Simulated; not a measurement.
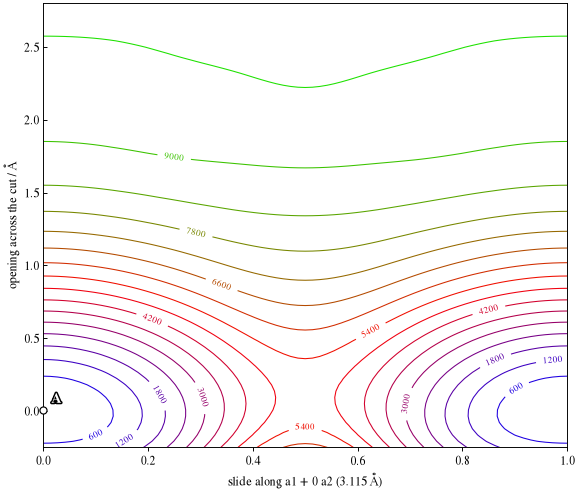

AlGaN2 (P-4m2, No. 115; 12 atoms in the cell). 
- Rigid slide and opening across a plane, one cut a cell; the plane is (0 0 1) of the conventional cell, and the faces at the cut hold Ga and N.
- The first coordinate is: slide along a1 + 0 a2 (3.115 Å); the second: opening across the cut.
- Nothing is relaxed (rigid halves).
- The scan uses an 8 × 6 grid; 30 points were computed and 18 follow by symmetry.
- Points are written as (first, second).
- Energies are in mJ/m², from the lowest grid point.
- The band gap closes in part of the range.
- The calculation used DFT LDA, scalar-relativistic, plane waves, PAW. Settings: cutoff 520 eV, k-mesh 7×7×2 in the order of the run's cell vectors, gaussian smearing 0.05 eV, no spin polarisation.

Drawn: contour lines labelled in mJ/m², the point A. Between grid points the surface is interpolated.

Find the lowest pass out of the well at A.

The easiest path leads from the well at (0.000, 0.00 Å) to its copy one period on. Its highest point lies about 5000 mJ/m² above the bottom of the first well on the interpolated surface, at about (0.50, 0.10 Å). The start is the relaxed structure and all else is held, so a fully relaxed path at this level can only be lower.

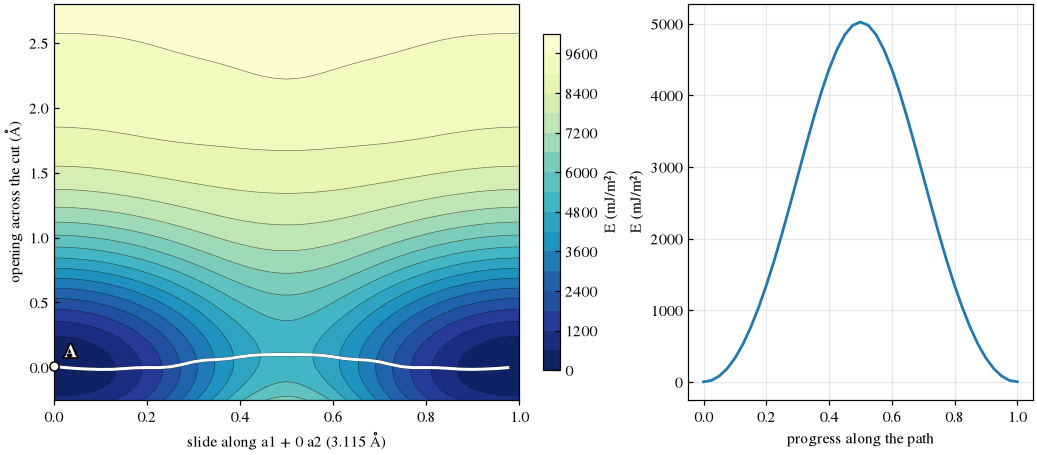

In the figure: filled contours, a line along the lowest path, the energy along the path at the right. Between grid points the surface is interpolated.

PAW datasets: the set soft_1.

Time and hardware: the run behind this (12 atoms in its input) took 19 min of wall time on 2 threads of Arm Neoverse N1. The command was `dft run input.yaml --threads 2 --pin off --max-ram 4096MiB --backend cpu --events-out ev --progress --plain --runs-dir out`. The host was shared, and the program was a development build.
